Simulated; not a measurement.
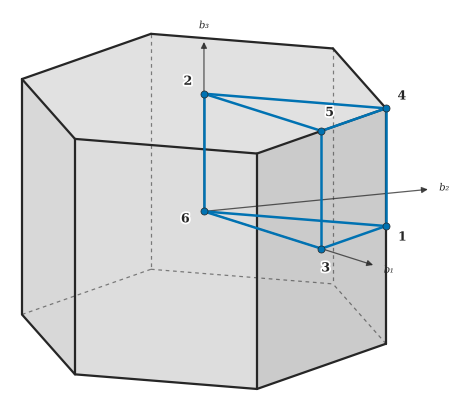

For SrAlSi, the input geometry of an electronic-structure calculation (not necessarily at equilibrium): the first Brillouin zone of a primitive hexagonal lattice (hP; extended symbol hP2) is drawn with its special points numbered. All values are computed from the atomic coordinates in the standard setting (tolerance 0.002 Å).

a = 4.250 Å, b = 4.250 Å, c = 4.779 Å, α = 90.00°, β = 90.00°, γ = 120.00°.

Labels and path follow the convention of Hinuma et al. (2017), as computed by seekpath; the arrows show the directions of the reciprocal primitive vectors b₁, b₂, b₃, in which coordinates are given.

Question: Give the label and coordinates of each numbered point.

Answer:
```tsv
no.	label	coordinates
1	K	(1/3, 1/3, 0)
2	A	(0, 0, 1/2)
3	M	(1/2, 0, 0)
4	H	(1/3, 1/3, 1/2)
5	L	(1/2, 0, 1/2)
6	Γ	(0, 0, 0)
```

Run time: the run behind this (3 atoms in its input) took 13 s on one thread (processor not recorded). The program was a development build.
